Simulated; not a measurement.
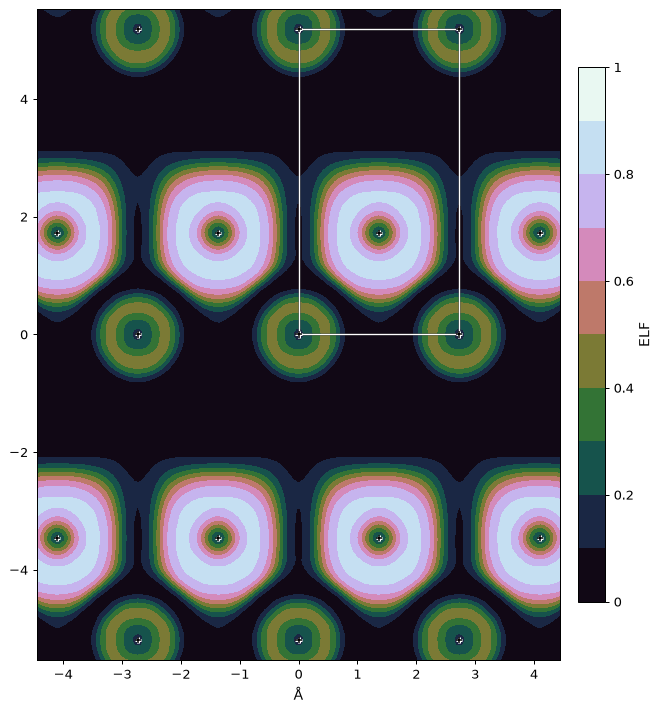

The electron localisation function on a plane through atoms (crosses mark nuclei in the plane).

Method: Kohn-Sham DFT of a periodic cell, PBE, built-in PAW.

Candidates:
A. EuSi, a = 4.54 Å, b = 10.94 Å, c = 3.89 Å, α = 90.00°, β = 90.00°, γ = 90.00°. Space group Cmcm; a cell that goes back to a database of computed crystals (as listed there, or changed since), not necessarily the ambient phase; no Hubbard U on the f states and no spin–orbit coupling; spin-polarised.
B. MgO, a = 3.00 Å, b = 3.00 Å, c = 2.73 Å, α = 90.00°, β = 90.00°, γ = 120.00°. Space group P-6m2; a cell that goes back to a database of computed crystals (as listed there, or changed since), not necessarily the ambient phase; computed pressure about −7 GPa in this cell.

Question: Which system is this?

Answer: Candidate B: MgO on the (110) plane of the conventional cell, which holds Mg and O. Mg–O (2.20 Å): the ELF peaks at about 0.85 in the valence shell of O, 0.6 Å from its nucleus, and is about 0.35 at the midpoint (a closed-shell, largely ionic contact).

Timing: of two timed runs behind this (PBE single point; inputs of 2 to 4 atoms), the shorter took 2.4 s of wall time and the longer 34 s, on 2 threads of Arm Neoverse N1. The hosts were shared, and the program was a development build.
